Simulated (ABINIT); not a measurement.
**Geometry relaxation, with input and output: Zr (part 3 of 3)**

Continued. System: Zr (P6₃/mmc, 2 atoms in the cell). Method: Kohn-Sham DFT of a periodic cell, LDA-PZ, JTH PAW LDA v2.0, no spin polarisation (ABINIT 10.8.3); cutoff 462.59 eV, 9×9×5 k-mesh, fermi-dirac of 0.05 eV. The structure derives from an entry of the Crystallography Open Database.

Geometry of the input (Å; fractional positions):
```
3.2320  0.0000  0.0000
-1.6160  2.7990  0.0000
0.0000  0.0000  5.1470
Zr 0.6667  0.3333  0.7500
Zr 0.3333  0.6667  0.2500
```

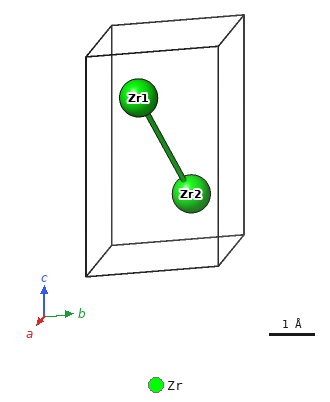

Figure 1. The geometry at step 3 of the log (ball-and-stick view of the cell of the calculation, seen slightly off an axis; atoms are numbered from 1 in the order of the input).

What the program printed, continued
```
 At SCF step    6       nres2   =  4.64E-10 < tolvrs=  1.00E-09 =>converged.

 Cartesian components of stress tensor (hartree/bohr^3)
  sigma(1 1)=  2.83727919E-06  sigma(3 2)=  0.00000000E+00
  sigma(2 2)=  2.83727916E-06  sigma(3 1)=  0.00000000E+00
  sigma(3 3)= -5.08912525E-08  sigma(2 1)= -8.08629563E-14

--- !ResultsGS
iteration_state: {dtset: 1, itime: 5, icycle: 1, }
comment   : Summary of ground state results
lattice_vectors:
- [  5.9476862,   0.0000000,   0.0000000, ]
- [ -2.9738431,   5.1508473,   0.0000000, ]
- [  0.0000000,   0.0000000,   9.6143266, ]
lattice_lengths: [   5.94769,    5.94769,    9.61433, ]
lattice_angles: [ 90.000,  90.000, 120.000, ] # degrees, (23, 13, 12)
lattice_volume:   2.9454089E+02
convergence: {deltae: -2.061E-12, res2:  4.635E-10, residm:  1.716E-05, diffor: null, }
etotal    :  -9.53594913E+01
entropy   :   0.00000000E+00
fermie    :   4.33231758E-01
cartesian_stress_tensor: # hartree/bohr^3
- [  2.83727919E-06,  -8.08629563E-14,   0.00000000E+00, ]
- [ -8.08629563E-14,   2.83727916E-06,   0.00000000E+00, ]
- [  0.00000000E+00,   0.00000000E+00,  -5.08912525E-08, ]
pressure_GPa:  -5.5151E-02
xred      :
- [  6.6667E-01,   3.3333E-01,   7.5000E-01, Zr]
- [  3.3333E-01,   6.6667E-01,   2.5000E-01, Zr]
cartesian_forces: # hartree/bohr
- [  4.52721471E-29,  -4.27956134E-40,  -0.00000000E+00, ]
- [ -4.52721471E-29,   4.27956134E-40,  -0.00000000E+00, ]
force_length_stats: {min:   4.52721471E-29, max:   4.52721471E-29, mean:   4.52721471E-29, }
...

 Integrated electronic density in atomic spheres:
 ------------------------------------------------
 Atom  Sphere_radius  Integrated_density
    1        2.22030          9.08811026
    2        2.22030          9.08811026

---OUTPUT-----------------------------------------------------------------------

 Cartesian coordinates (xcart) [bohr]
  2.97384307514368E+00  1.71694909995528E+00  7.21074497047005E+00
  3.24604485179560E-11  3.43389819991056E+00  2.40358165682335E+00
 Reduced coordinates (xred)
  6.66666666666666E-01  3.33333333333333E-01  7.50000000000000E-01
  3.33333333333333E-01  6.66666666666666E-01  2.50000000000000E-01
 Cartesian forces (fcart) [Ha/bohr]; max,rms= 4.52721E-29 2.61379E-29 (free atoms)
  4.52721471027684E-29 -4.27956133551007E-40 -0.00000000000000E+00
 -4.52721471027684E-29  4.27956133551007E-40 -0.00000000000000E+00
 Gradient of E wrt nuclear positions in reduced coordinates (gred)
 -2.69264522315439E-28  1.34632261157719E-28 -0.00000000000000E+00
  2.69264522315439E-28 -1.34632261157719E-28 -0.00000000000000E+00
 Scale of Primitive Cell (acell) [bohr]
  5.94768615025491E+00  5.94768615023768E+00  9.61432662729340E+00
 Real space primitive translations (rprimd) [bohr]
  5.94768615025491E+00  0.00000000000000E+00  0.00000000000000E+00
 -2.97384307507876E+00  5.15084729986584E+00  0.00000000000000E+00
  0.00000000000000E+00  0.00000000000000E+00  9.61432662729340E+00
 Unitary Cell Volume (ucvol) [Bohr^3]=  2.94540887370638E+02
 Angles (23,13,12)= [degrees]
  9.00000000000000E+01  9.00000000000000E+01  1.19999999999554E+02
 Lengths [Bohr]
  5.94768615025491E+00  5.94768615023768E+00  9.61432662729340E+00
 Stress tensor in cartesian coordinates (strten) [Ha/bohr^3]
  2.83727918810178E-06 -8.08629563038971E-14  0.00000000000000E+00
 -8.08629563038971E-14  2.83727916080591E-06  0.00000000000000E+00
  0.00000000000000E+00  0.00000000000000E+00 -5.08912525142013E-08
 Total energy (etotal) [Ha]= -9.53594913322444E+01

 Difference of energy with previous step (new-old):
           Absolute (Ha)=-9.68285E-06
           Relative     =-1.01540E-07

--- Iteration: ( 6/60) Internal Cycle: (1/1)
--------------------------------------------------------------------------------

---SELF-CONSISTENT-FIELD CONVERGENCE--------------------------------------------

--- !BeginCycle
iteration_state: {dtset: 1, itime: 6, icycle: 1, }
solver: {iscf: 17, nstep: 100, nline: 4, wfoptalg: 10, }
tolerances: {tolvrs: 1.00E-09, }
...

     iter   Etot(hartree)      deltaE(h)  residm     nres2
 ETOT  1  -95.359498504623    -9.536E+01 9.989E-03 1.994E-03
 ETOT  2  -95.359491934180     6.570E-06 2.583E-02 6.811E-05
 ETOT  3  -95.359491792809     1.414E-07 9.455E-04 3.398E-06
 ETOT  4  -95.359491794324    -1.515E-09 7.878E-03 9.031E-08
 ETOT  5  -95.359491794300     2.473E-11 1.825E-02 8.835E-10

 At SCF step    5       nres2   =  8.84E-10 < tolvrs=  1.00E-09 =>converged.

 Cartesian components of stress tensor (hartree/bohr^3)
  sigma(1 1)=  1.47703514E-07  sigma(3 2)=  0.00000000E+00
  sigma(2 2)=  1.47703487E-07  sigma(3 1)=  0.00000000E+00
  sigma(3 3)= -2.29523118E-09  sigma(2 1)= -8.09324736E-14

--- !ResultsGS
iteration_state: {dtset: 1, itime: 6, icycle: 1, }
comment   : Summary of ground state results
lattice_vectors:
- [  5.9445473,   0.0000000,   0.0000000, ]
- [ -2.9722737,   5.1481290,   0.0000000, ]
- [  0.0000000,   0.0000000,   9.6188038, ]
lattice_lengths: [   5.94455,    5.94455,    9.61880, ]
lattice_angles: [ 90.000,  90.000, 120.000, ] # degrees, (23, 13, 12)
lattice_volume:   2.9436710E+02
convergence: {deltae:  2.473E-11, res2:  8.835E-10, residm:  1.825E-02, diffor: null, }
etotal    :  -9.53594918E+01
entropy   :   0.00000000E+00
fermie    :   4.33502003E-01
cartesian_stress_tensor: # hartree/bohr^3
- [  1.47703514E-07,  -8.09324736E-14,   0.00000000E+00, ]
- [ -8.09324736E-14,   1.47703487E-07,   0.00000000E+00, ]
- [  0.00000000E+00,   0.00000000E+00,  -2.29523118E-09, ]
pressure_GPa:  -2.8745E-03
xred      :
- [  6.6667E-01,   3.3333E-01,   7.5000E-01, Zr]
- [  3.3333E-01,   6.6667E-01,   2.5000E-01, Zr]
cartesian_forces: # hartree/bohr
- [ -0.00000000E+00,   7.84550631E-29,  -0.00000000E+00, ]
- [ -0.00000000E+00,  -7.84550631E-29,  -0.00000000E+00, ]
force_length_stats: {min:   7.84550631E-29, max:   7.84550631E-29, mean:   7.84550631E-29, }
...

 Integrated electronic density in atomic spheres:
 ------------------------------------------------
 Atom  Sphere_radius  Integrated_density
    1        2.22030          9.08749528
    2        2.22030          9.08749528

---OUTPUT-----------------------------------------------------------------------

 Cartesian coordinates (xcart) [bohr]
  2.97227365058586E+00  1.71604299226435E+00  7.21410287259938E+00
  3.24432774750711E-11  3.43208598452870E+00  2.40470095753313E+00
 Reduced coordinates (xred)
  6.66666666666666E-01  3.33333333333333E-01  7.50000000000000E-01
  3.33333333333333E-01  6.66666666666666E-01  2.50000000000000E-01
 Cartesian forces (fcart) [Ha/bohr]; max,rms= 7.84551E-29 4.52961E-29 (free atoms)
 -0.00000000000000E+00  7.84550630518118E-29 -0.00000000000000E+00
 -0.00000000000000E+00 -7.84550630518118E-29 -0.00000000000000E+00
 Gradient of E wrt nuclear positions in reduced coordinates (gred)
 -0.00000000000000E+00 -4.03896783473158E-28 -0.00000000000000E+00
  0.00000000000000E+00  4.03896783473158E-28  0.00000000000000E+00
 Scale of Primitive Cell (acell) [bohr]
  5.94454730113928E+00  5.94454730112206E+00  9.61880383013250E+00
 Real space primitive translations (rprimd) [bohr]
  5.94454730113928E+00  0.00000000000000E+00  0.00000000000000E+00
 -2.97227365052097E+00  5.14812897679305E+00  0.00000000000000E+00
  0.00000000000000E+00  0.00000000000000E+00  9.61880383013250E+00
 Unitary Cell Volume (ucvol) [Bohr^3]=  2.94367102846675E+02
 Angles (23,13,12)= [degrees]
  9.00000000000000E+01  9.00000000000000E+01  1.19999999999554E+02
 Lengths [Bohr]
  5.94454730113928E+00  5.94454730112206E+00  9.61880383013250E+00
 Stress tensor in cartesian coordinates (strten) [Ha/bohr^3]
  1.47703513916214E-07 -8.09324736366531E-14  0.00000000000000E+00
 -8.09324736366531E-14  1.47703486594319E-07  0.00000000000000E+00
  0.00000000000000E+00  0.00000000000000E+00 -2.29523118393249E-09
 Total energy (etotal) [Ha]= -9.53594917942995E+01

 Difference of energy with previous step (new-old):
           Absolute (Ha)=-4.62055E-07
           Relative     =-4.84540E-09

 At Broyd/MD step   6, gradients are converged :
  max grad (force/stress) = 1.4770E-05 < tolmxf= 5.0000E-05 ha/bohr (free atoms)

================================================================================

 ----iterations are completed or convergence reached----

 Mean square residual over all n,k,spin=   31.913E-06; max=  18.247E-03
 reduced coordinates (array xred) for    2 atoms
       0.666666666667      0.333333333333      0.750000000000
       0.333333333333      0.666666666667      0.250000000000
 rms dE/dt=  2.3319E-28; max dE/dt=  4.0390E-28; dE/dt below (all hartree)
    1       0.000000000000     -0.000000000000      0.000000000000
    2       0.000000000000      0.000000000000      0.000000000000

 cartesian coordinates (angstrom) at end:
    1      1.57285947939046     0.90809084382003     3.81753883469960
    2      0.00000000001717     1.81618168764006     1.27251294489987

 cartesian forces (hartree/bohr) at end:
    1     -0.00000000000000     0.00000000000000    -0.00000000000000
    2     -0.00000000000000    -0.00000000000000    -0.00000000000000
 frms,max,avg= 4.5296052E-29 7.8455063E-29   0.000E+00  0.000E+00  0.000E+00 h/b

 cartesian forces (eV/Angstrom) at end:
    1     -0.00000000000000     0.00000000000000    -0.00000000000000
    2     -0.00000000000000    -0.00000000000000    -0.00000000000000
 frms,max,avg= 2.3292166E-27 4.0343215E-27   0.000E+00  0.000E+00  0.000E+00 e/A
 length scales=  5.944547301139  5.944547301122  9.618803830133 bohr
              =  3.145718958764  3.145718958755  5.090051779599 angstroms
 Fermi (or HOMO) energy (eV) =  11.79619   Average Vxc (eV)= -11.66363
 Eigenvalues (   eV  ) for nkpt=  36  k points:
 kpt#   1, nband= 16, wtk=  0.00247, kpt=  0.0000  0.0000  0.0000 (reduced coord)
 -36.78291  -36.58951  -15.46401  -14.38890  -14.38890  -14.24819  -14.22833  -14.22833
   6.04167    8.57980   12.67291   12.67291   12.67436   13.17607   13.39074   13.39074
 prteigrs : prtvol=0 or 1, do not print more k-points.

--- !EnergyTerms
iteration_state     : {dtset: 1, itime: 6, icycle: 1, }
comment             : Components of total free energy in Hartree
kinetic             :  2.42181805991194E+01
hartree             :  1.44242242131045E+01
xc                  : -1.33828311638706E+01
Ewald energy        : -7.87695304892697E+01
psp_core            :  2.52025414796851E+00
local_psp           : -6.60347685988118E+01
PAW spherical_terms :  2.16656061560315E+01
internal            : -9.53588651357281E+01
'-kT*entropy'       : -6.57319577171719E-04
total_energy        : -9.53595224553053E+01
total_energy_eV     : -2.59486479776361E+03
...

--- !EnergyTermsDC
iteration_state     : {dtset: 1, itime: 6, icycle: 1, }
comment             : '"Double-counting" decomposition of free energy'
band_energy         : -8.95180206143609E+00
Ewald energy        : -7.87695304892697E+01
psp_core            :  2.52025414796851E+00
xc_dc               : -1.25749525562000E+01
PAW spherical_terms :  2.41719648421485E+00
internal            : -9.53588344747224E+01
'-kT*entropy'       : -6.57319577171719E-04
total_energy_dc     : -9.53594917942995E+01
total_energy_dc_eV  : -2.59486396343514E+03
...

--- !EnergyTermsWithPAWCore
iteration_state     : {dtset: 1, itime: 6, icycle: 1, }
comment             : 'Components of total free energy, including PAW core contributions'
Total energy        : -7.18978743784157E+03
Total energy DC     : -7.18978740718056E+03
Total energy (eV)   : -1.95644082997609E+05
Total energy DC (eV): -1.95644082163281E+05
...

 Cartesian components of stress tensor (hartree/bohr^3)
  sigma(1 1)=  1.47703514E-07  sigma(3 2)=  0.00000000E+00
  sigma(2 2)=  1.47703487E-07  sigma(3 1)=  0.00000000E+00
  sigma(3 3)= -2.29523118E-09  sigma(2 1)= -8.09324736E-14

-Cartesian components of stress tensor (GPa)         [Pressure= -2.8745E-03 GPa]
- sigma(1 1)=  4.34558741E-03  sigma(3 2)=  0.00000000E+00
- sigma(2 2)=  4.34558661E-03  sigma(3 1)=  0.00000000E+00
- sigma(3 3)= -6.75280328E-05  sigma(2 1)= -2.38111558E-09

== END DATASET(S) ==============================================================
================================================================================

 -outvars: echo values of variables after computation  --------
            acell      5.9445473011E+00  5.9445473011E+00  9.6188038301E+00 Bohr
           etotal     -9.5359491794E+01
            fcart     -0.0000000000E+00  7.8455063052E-29 -0.0000000000E+00
                      -0.0000000000E+00 -7.8455063052E-29 -0.0000000000E+00
            rprim      1.0000000000E+00  0.0000000000E+00  0.0000000000E+00
                      -4.9999999999E-01  8.6602540379E-01  0.0000000000E+00
                       0.0000000000E+00  0.0000000000E+00  1.0000000000E+00
           strten      1.4770351392E-07  1.4770348659E-07 -2.2952311839E-09
                       0.0000000000E+00  0.0000000000E+00 -8.0932473637E-14
           xangst      1.5728594794E+00  9.0809084382E-01  3.8175388347E+00
                       1.7168243075E-11  1.8161816876E+00  1.2725129449E+00
             xred      6.6666666667E-01  3.3333333333E-01  7.5000000000E-01
                       3.3333333333E-01  6.6666666667E-01  2.5000000000E-01
 Calculation completed.
```

Trajectory as extended XYZ (Å, eV, eV/Å), 6 frames, from step=0 to step=5
```
2
Lattice="3.2320 0.0000 0.0000 -1.6160 2.7990 0.0000 0.0000 0.0000 5.1470" Properties=species:S:1:pos:R:3:forces:R:3 step=0 energy=-2594.80510
Zr    1.6160    0.9330    3.8603    0.0000   0.0000   0.0000
Zr    0.0000    1.8660    1.2868    0.0000   0.0000   0.0000
2
Lattice="3.2111 0.0000 0.0000 -1.6056 2.7809 0.0000 0.0000 0.0000 5.1182" Properties=species:S:1:pos:R:3:forces:R:3 step=1 energy=-2594.83323
Zr    1.6056    0.9270    3.8387    0.0000   0.0000   0.0000
Zr    0.0000    1.8539    1.2796    0.0000   0.0000   0.0000
2
Lattice="3.1528 0.0000 0.0000 -1.5764 2.7304 0.0000 0.0000 0.0000 5.0573" Properties=species:S:1:pos:R:3:forces:R:3 step=2 energy=-2594.86328
Zr    1.5764    0.9101    3.7930    0.0000   0.0000   0.0000
Zr    0.0000    1.8203    1.2643    0.0000   0.0000   0.0000
2
Lattice="3.1523 0.0000 0.0000 -1.5761 2.7299 0.0000 0.0000 0.0000 5.0694" Properties=species:S:1:pos:R:3:forces:R:3 step=3 energy=-2594.86369
Zr    1.5761    0.9100    3.8020    0.0000   0.0000   0.0000
Zr    0.0000    1.8200    1.2673    0.0000   0.0000   0.0000
2
Lattice="3.1474 0.0000 0.0000 -1.5737 2.7257 0.0000 0.0000 0.0000 5.0877" Properties=species:S:1:pos:R:3:forces:R:3 step=4 energy=-2594.86395
Zr    1.5737    0.9086    3.8158    0.0000   0.0000   0.0000
Zr    0.0000    1.8171    1.2719    0.0000   0.0000   0.0000
2
Lattice="3.1457 0.0000 0.0000 -1.5729 2.7243 0.0000 0.0000 0.0000 5.0901" Properties=species:S:1:pos:R:3:forces:R:3 step=5 energy=-2594.86396
Zr    1.5729    0.9081    3.8175    0.0000   0.0000   0.0000
Zr    0.0000    1.8162    1.2725    0.0000   0.0000   0.0000
```

Key numbers

```csv
quantity,value
outcome,converged
space group (tolerance 0.01 Å),P6₃/mmc (194)
electrons treated,24
free energy,−2594.8640 eV
Fermi energy,11.796 eV
gap on the k-point mesh,none (metallic)
pressure,0.00 GPa
final volume,43.62 Å³
largest force (length of the vector) at the end,under 0.001 eV/Å
final cell,"a = 3.146 Å, b = 3.146 Å, c = 5.090 Å, α = 90.00°, β = 90.00°, γ = 120.00°"
hardware,"1 thread of Arm Neoverse V2, 24 GiB of memory available, shared host"
```
